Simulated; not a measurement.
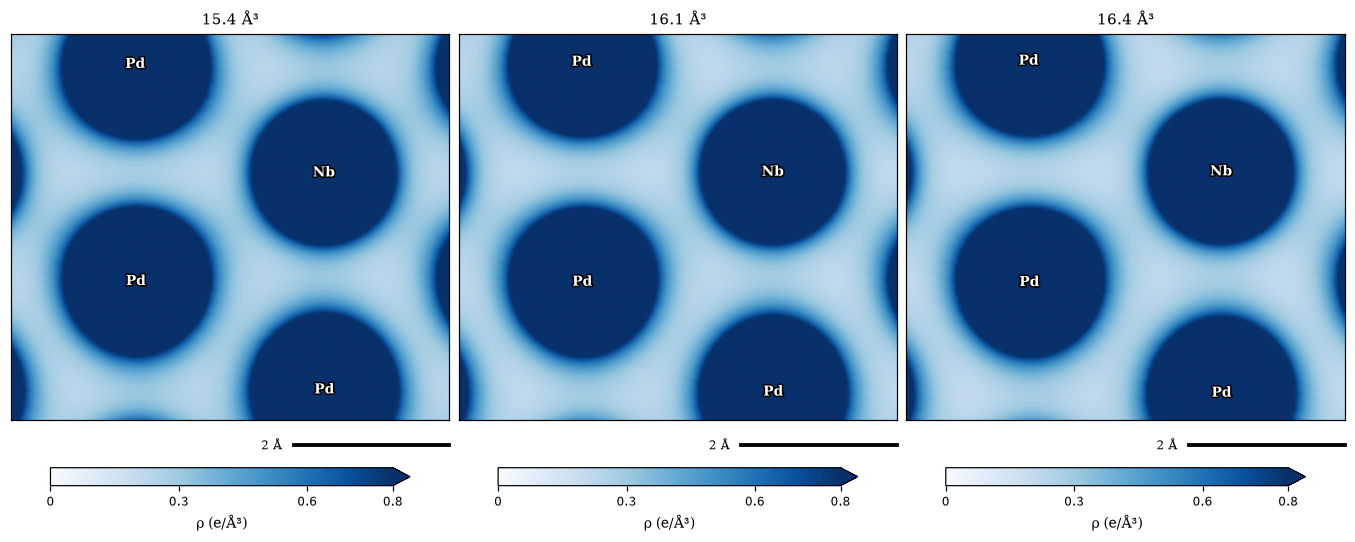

NbPd2. The valence charge density (pseudo) of cells scaled evenly to different volumes (given per atom above each panel), on the (11̄0) plane of each (indices in the axes of the cell below), at one length scale and on one colour scale.

A structure from a database of computed crystals, not necessarily the ambient phase.

All numbers below come from Kohn-Sham DFT of a periodic cell, PBE, built-in PAW.

The density is the valence pseudo-density of a PAW calculation; it isn't the true density close to the nuclei.

The largest cell:

```
CELL_PARAMETERS angstrom
-1.43627 1.99824 4.27600
1.43627 -1.99824 4.27600
1.43627 1.99824 -4.27600
ATOMIC_POSITIONS crystal
Pd 0.33342 0.33342 0.00000
Pd 0.66658 0.66658 0.00000
Nb 0.00000 0.00000 0.00000
```

| volume (Å³/atom) | Pd–Pd contact in the plane (Å) | ρ at its midpoint (e/Å³) | pressure (GPa) | 
| --- | --- | --- | --- |
| 15.42 | 2.789 | 0.283 | 6.3 | 
| 15.73 | 2.808 | ? | ? | 
| 16.05 | 2.826 | 0.264 | −1.9 | 
| 16.36 | 2.845 | 0.256 | −5.3 | 

### Estimate the missing row, and compare with the calculation.

Over the known rows ln ρ falls by 1.80 per Å of Pd–Pd distance (a least-squares line), which gives 0.273 e/Å³ at 2.808 Å; the calculation gives 0.273 e/Å³. For the pressure, a straight line in volume between the neighbouring rows gives 2.3 GPa; the calculation gives 2.0.

Run times: 4 timed runs behind this (PBE single point; inputs of 3 atoms) took 10 s of wall time each, on 2 threads of Arm Neoverse V1. Launch command: `dft run input.yaml --threads 2 --pin off --max-ram 5120MiB --backend cpu --events-out ev --progress --plain --runs-dir out`. The hosts were shared, so the times are rough. The program was a development build.
